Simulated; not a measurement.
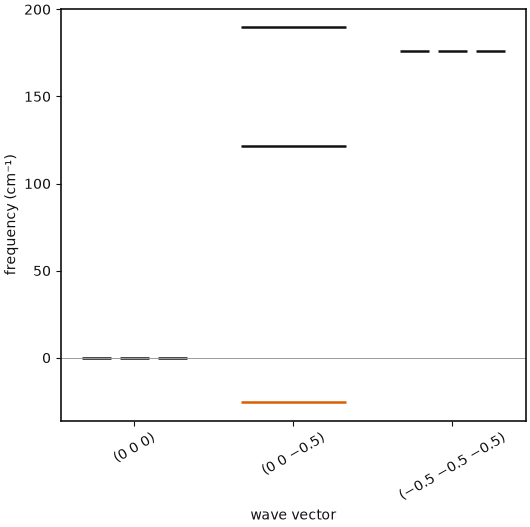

Caption: Phonon frequencies at several wave vectors (in fractions of the reciprocal vectors of the given cell) for Ag, space group Im-3m (No. 229). Imaginary frequencies are drawn as negative.

One mode is imaginary at (0 0 −0.5), the softest at 25.7i cm⁻¹, so the structure is dynamically unstable. The highest mode among the wave vectors computed lies at 189.7 cm⁻¹, at (0 0 −0.5).

Method: harmonic phonon frequencies at the irreducible points of a q mesh with atoms at rest in the given cell, q in fractions of the reciprocal cell vectors, no long-range term at q = 0, imaginary frequencies are negative, the first points where there are many; plane waves with PAW datasets. Level: LDA, no spin polarisation.

```json
{"setting": "wave cutoff", "value": "420 eV"}
{"setting": "k mesh", "value": "20×20×20"}
{"setting": "occupations", "value": "Fermi–Dirac"}
{"setting": "smearing width", "value": "0.15 eV"}
{"setting": "pressure", "value": "0 GPa"}
{"setting": "phonon method", "value": "linear response"}
{"setting": "q mesh", "value": "2×2×2"}
```

Starting cell:
```yaml
crystal:
  lattice:
    - [-1.59127, 1.59127, 1.59127]
    - [1.59127, -1.59127, 1.59127]
    - [1.59127, 1.59127, -1.59127]
  atoms:
    - { symbol: Ag, position: [0.00000, 0.00000, 0.00000] }
```

Limits of the calculation: levels loosely converged; metal sensitive to the k mesh; vibrations at or below zero.

Cost: the LDA phonon run behind this took 1.7 min of wall time on one thread of Intel Xeon Platinum 8259CL (Skylake/Cascade Lake), with a peak memory of 1.3 GiB. Command: `dft run input.yaml --threads 1 --pin off --max-ram 3072MiB --backend cpu --events-out ev --progress --plain --runs-dir out`. The host was shared with other jobs. The program was a development build.
